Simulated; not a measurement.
## Single-point calculation of Si

System: Si (slab, 6 atoms in the cell).
Method: DFT PBE, scalar-relativistic, plane waves, PAW, no spin polarisation.

The structure derives from an entry of the Crystallography Open Database. It belongs to a series of runs on one base structure; here: the substrate alone at its places in the stack.

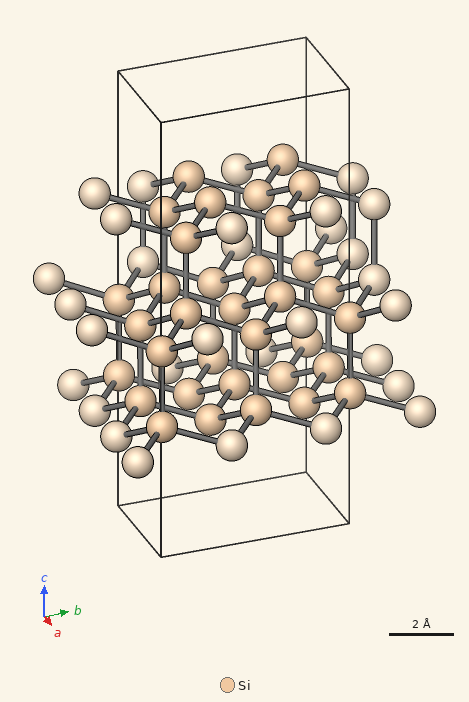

The input geometry (ball-and-stick view of the 2 × 2 repeat of the cell, with the vacuum cut short, seen slightly off an axis; neighbours outside the cell are drawn fainter). Near neighbours in the crystal (not all of them lie inside the picture): Si has 3 Si at 2.33 to 2.34 Å; Si has 4 Si at 2.33 to 2.43 Å.

Results in brief

- outcome: converged
- electrons treated: 24
- free energy: −3812.4733 eV
- work function, top face: 4.81 eV
- work function, bottom face: 4.81 eV
- Fermi energy: −1.240 eV
- gap on the k-point mesh: none (metallic)
- work function (upper face): 4.81 eV
- largest force (length of the vector): 0.018 eV/Å
- hardware: 4 threads of Arm Neoverse V1, 24 GiB of memory available, shared host
- wall time: 4.7 s (CPU time 18 s)
- peak memory: 0.61 GiB

The input
```yaml
crystal:
  lattice:
    - [3.8677060743, 0.0, 0.0]
    - [-1.9338530371, 3.3495317147, 0.0]
    - [0.0, 0.0, 28.8479340259]
  atoms:
    - { symbol: Si, position: [0.3194788748, 0.6805211252, 0.2399278563] }
    - { symbol: Si, position: [-0.0137564175, 0.0137564175, 0.2636243676] }
    - { symbol: Si, position: [-0.011511417, 0.011511417, 0.3479935885] }
    - { symbol: Si, position: [0.6551667149, 0.3448332851, 0.3745332658] }
    - { symbol: Si, position: [0.6549066757, 0.3450933243, 0.4588586034] }
    - { symbol: Si, position: [0.321446328, 0.678553672, 0.4825832735] }
basis:
  ecutwfc: 420
kpoints:
  mp_grid: { grid: [9, 9, 1] }
hamiltonian:
  xc: pbe
scf:
  occupations: { method: gaussian, width: 0.05 }
output:
  forces: true
  stress: true
  eigenvalues: true
efield:
  axis: 3
  dipole_correction: true
  ramp_width: 0.04
```

Launch command:
```bash
dft run input.yaml --threads 4 --pin off --max-ram 10240MiB --backend cpu --events-out ev --progress --plain --runs-dir out
```

Output
```
Engine: dft, aarch64-unknown-linux-gnu
Pseudopotentials: kind: paw
Pseudopotential: Si, paw, valence charge 4, recommended cutoff 420 eV (normal), Si.paw
Functional definition: PBE
  parameter kappa = 0.804
  parameter beta = 0.06672455060314922
  exchange = pbe_x(kappa = kappa, mu = beta*pi^2/3)
  correlation = pbe_c(beta = beta)
Crystal: 6 atoms, lattice volume = 373.725 Å³
Basis set: ecut = 420 eV, 7333 PW (Γ), exchange–correlation on 54×54×400 points (8 copies of the dense FFT grid, shifted against one another)
Bands: 18, of which v1, the nominal top of the filled ones, is band 12 counted from 1 (11 counted from 0)
Symmetry: 2 space group operations
Space group: Cm (ITA 8), of the structure as read, at distance tolerance 7.2e-5 Å
k-points: 25 of 81 (time reversal used)
Non-local potential: Si, projectors of the file, l = 0: 2, l = 1: 2, l = 2: 2
PAW form: soft (Blöchl's): semilocal exchange-correlation on the pseudo side does not see the compensation charge
PAW one-centre angular grid: Si, 110 points (default); XC on 64 Gauss nodes
Initial density: superposition of atomic densities (neutral atoms: chi_scale 0, normalization atom), corrected by the library's trained network
Initial wavefunctions: pseudopotential atomic-orbital guess
Functional: x = pbe(κ = 0.804, μ = 0.2195149727645171), c = pbe(β = 0.06672455060314922)
SCF iter   1: F=—  HF=-3812.477705 eV  |F-HF|=—  |Δ(HF+E_count)|=         —  Δρ=1.76e-3  dr2=2.18e-2  ethr=1.77e-3  p=-0.000 e·Å  D=-4.95e-5 V/Å  ΔV_dip=0.00 eV  dr2_dipole=8.33e-7  V_vac-E_F(+/−)=4.81/4.81 eV  ⟨swp⟩=10.4  Hψ=3701  notcnv=0  defer=8
efield: sawtooth ramp at fractional position 0.8413 (placed from the atoms, in the widest stretch of the axis that holds none; the zero of the levels goes with the place), width 0.0400; the density the first Hamiltonian is built on has a dipole p = -0.000 e·Å; the dipole correction subtracts the counter field D = -4.95e-5 V/Å, which shifts the + side's vacuum level by +0.00 eV against the − side's; the planar-averaged density in the ramp window peaks in size at 8.5e-7 e/Å³
preconditioner: auto → LDOS  [metal: Δε(μ)=0.066 eV  Ē_g=7.355 eV  σ=0.050 eV  W_gap=0.48  n_scr=14 (ndim 8)  ℏωp=9.4 eV  f_vac=0.600  D(μ)=5.68/eV (n_scr^D=14)  β→1.0]
SCF iter   2: F=—  HF=-3812.474026 eV  |F-HF|=—  |Δ(HF+E_count)|=   3.68e-3  Δρ=8.11e-4  dr2=7.03e-3  ethr=9.08e-5  p=-0.000 e·Å  D=-2.87e-5 V/Å  ΔV_dip=0.00 eV  dr2_dipole=1.72e-6  V_vac-E_F(+/−)=4.84/4.84 eV  ⟨swp⟩=2.4  Hψ=1060  notcnv=0  defer=30
SCF iter   3: F=—  HF=-3812.473467 eV  |F-HF|=—  |Δ(HF+E_count)|=   5.58e-4  Δρ=2.39e-4  dr2=1.57e-3  ethr=2.93e-5  p=-0.000 e·Å  D=-2.85e-5 V/Å  ΔV_dip=0.00 eV  dr2_dipole=1.24e-8  V_vac-E_F(+/−)=4.83/4.83 eV  ⟨swp⟩=2.7  Hψ=757  notcnv=0  defer=30
SCF iter   4: F=—  HF=-3812.473398 eV  |F-HF|=—  |Δ(HF+E_count)|=   6.94e-5  Δρ=1.15e-4  dr2=4.19e-4  ethr=6.53e-6  p=-0.000 e·Å  D=-2.90e-5 V/Å  ΔV_dip=0.00 eV  dr2_dipole=4.70e-9  V_vac-E_F(+/−)=4.82/4.82 eV  ⟨swp⟩=2.0  Hψ=537  notcnv=0  defer=30
SCF iter   5: F=—  HF=-3812.473350 eV  |F-HF|=—  |Δ(HF+E_count)|=   4.82e-5  Δρ=3.32e-5  dr2=1.11e-5  ethr=1.75e-6  p=-0.000 e·Å  D=-3.41e-5 V/Å  ΔV_dip=0.00 eV  dr2_dipole=1.33e-8  V_vac-E_F(+/−)=4.81/4.81 eV  ⟨swp⟩=2.1  Hψ=500  notcnv=0  defer=30
SCF iter   6: F=—  HF=-3812.473323 eV  |F-HF|=—  |Δ(HF+E_count)|=   2.70e-5  Δρ=1.20e-5  dr2=1.06e-6  ethr=4.64e-8  p=-0.000 e·Å  D=-3.63e-5 V/Å  ΔV_dip=0.00 eV  dr2_dipole=2.34e-8  V_vac-E_F(+/−)=4.81/4.81 eV  ⟨swp⟩=2.2  Hψ=724  notcnv=0  defer=30
SCF iter   7: F=-3812.473323 eV  HF=-3812.473323 eV  |F-HF|=1.63e-8  |Δ(HF+E_count)|=   2.29e-7  Δρ=3.19e-6  dr2=9.12e-8  ethr=4.17e-10  p=-0.000 e·Å  D=-3.68e-5 V/Å  ΔV_dip=0.00 eV  dr2_dipole=1.76e-9  V_vac-E_F(+/−)=4.81/4.81 eV  ⟨swp⟩=12.5  Hψ=3025  notcnv=0
SCF 1 converged in 7 iterations: F = -3812.473323 eV  dr2 = 9.12e-8
  greatest PAW one-centre occupation: 0.659 electrons in one spin orbital (limit 2), on the Si atom at site 5 (counted from 0), in its partial waves of l = 0
SCF converged after 7 iterations
Free energy (F): -3812.473323 eV
Harris-Foulkes:  -3812.473323 eV  (|F-HF|=1.63e-8)
Internal energy: -3812.466163 eV  (E = F + TS)
E sigma→0 (E₀):  -3812.469743 eV
Entropy (-TS):   -0.007160 eV (-1.193 meV/atom)
Fermi energy:    -1.240407 eV
Dipole field:    D = -0.000078 V/Å  (p = -0.000161 e·Å, saw-weighted, corrected)
Work function:   Φ+ = 4.8085 eV   Φ− = 4.8062 eV
Levels:          The Fermi level and band energies are counted from a zero that moves with the ramp; work functions are not
--- Per-component energies (eV) ---
  E_band       = -146.249010
  E_kinetic    = 236.454173
  E_local      = -9112.463263  (includes V_loc(G=0)·N_el)
  E_nonlocal   = 155.816330
  E_hartree    = 4432.021819
  E_xc         = -328.025213
  E_vxc        = -276.109813  (∫ρ·V_xc dr)
  E_paw        = -3075.798647  (= ΣΔE_a)
  E_vpaw       = -14.003456  (= ΣTr[D̂ρ^β])
  E_aug_tail   = 0.000039  (compensation charges beyond the density's cutoff)
  E_efield     = 0.000000  (sawtooth field / dipole correction)
  E_vefield    = -0.000000  (∫n·V_field dr)
  E_ewald      = 3879.528599
  E_smearing   = -0.007160  (= −TS)
  E_closure    = 0.000000  (closes the sum)
  Σ components = -3812.473323   (vs F -3812.473323, Δ=0.00e0)
--- Forces (eV/Å), atoms counted from 1 ---
  atom   1  Si     0.00591893    -0.00341730     0.00341386
  atom   2  Si    -0.00226187     0.00130589    -0.00513046
  atom   3  Si    -0.00212420     0.00122641     0.00618059
  atom   4  Si    -0.00123068     0.00071053    -0.01339532
  atom   5  Si    -0.00945699     0.00546000     0.01467950
  atom   6  Si     0.00915455    -0.00528538    -0.00571981
  max |Σ_I F_I| component: 2.84e-5 eV/Å
--- Stress (GPa, compression-positive) ---
       -0.092514      -0.000901      -0.003683
       -0.000901      -0.093555       0.002126
       -0.003683       0.002126       0.006956
  P = ⅓ Tr σ = -0.0597 GPa (-0.597 kbar)
--- Band table (eV; the first three rows and the last of 25) ---
  k-point 0: bands = ["-12.8479", "-12.1571", "-11.2670", "-6.9872", "-4.7831", "-2.3803", "-2.3763", "-2.0481", "-2.0478", "-1.8710", "-1.5972", "-1.5927", "-0.2552", "0.3084", "1.0802", "1.3364", "1.7161", "1.7251"]
  k-point 1: bands = ["-12.7066", "-12.0162", "-11.1253", "-6.9282", "-4.7714", "-3.4064", "-3.0004", "-2.6836", "-2.6241", "-2.2895", "-1.7750", "-1.6807", "-0.2746", "0.9447", "1.3812", "1.4727", "2.0549", "2.1749"]
  k-point 2: bands = ["-12.2891", "-11.6012", "-10.7082", "-6.9210", "-5.3822", "-4.6638", "-4.4250", "-3.7254", "-3.2231", "-2.7759", "-2.1970", "-1.4611", "-0.7439", "0.5229", "1.0325", "1.3414", "2.5149", "2.7775"]
  k-point 24: bands = ["-10.8448", "-10.2785", "-9.4597", "-8.2899", "-7.9651", "-7.3918", "-4.4956", "-3.9020", "-3.7556", "-3.4256", "-2.8094", "-1.8248", "-1.0288", "-0.2981", "0.2688", "0.8929", "1.1086", "2.4247"]
```

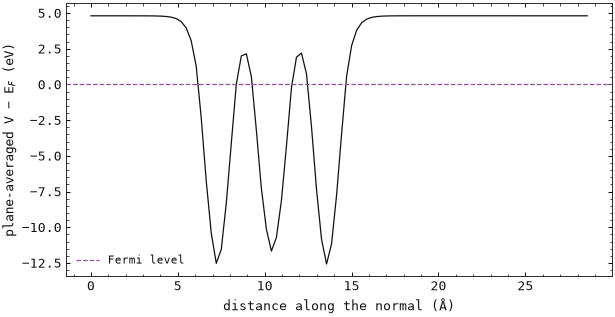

Plane average of the electrostatic potential energy of an electron across the cell, from the Fermi level. The vacuum level lies 4.81 eV above the Fermi level.

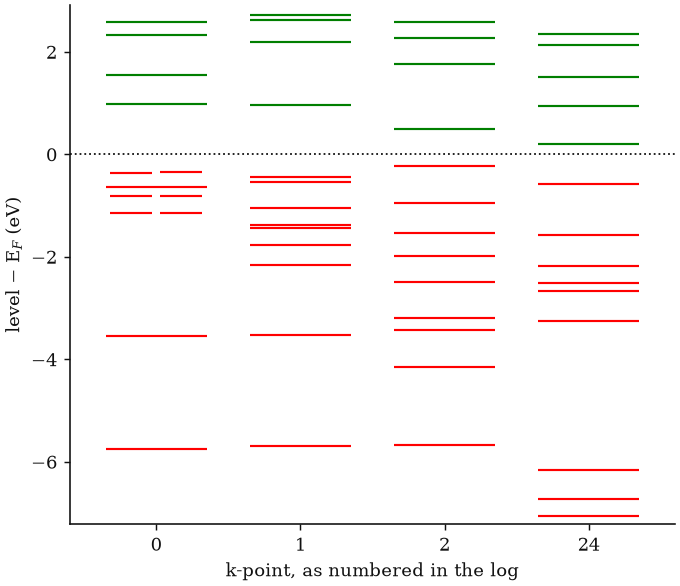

Kohn–Sham levels near the Fermi level (dotted) at the few k-points that the log prints; levels within 0.02 eV of each other stand side by side. The system is metallic on the full mesh.
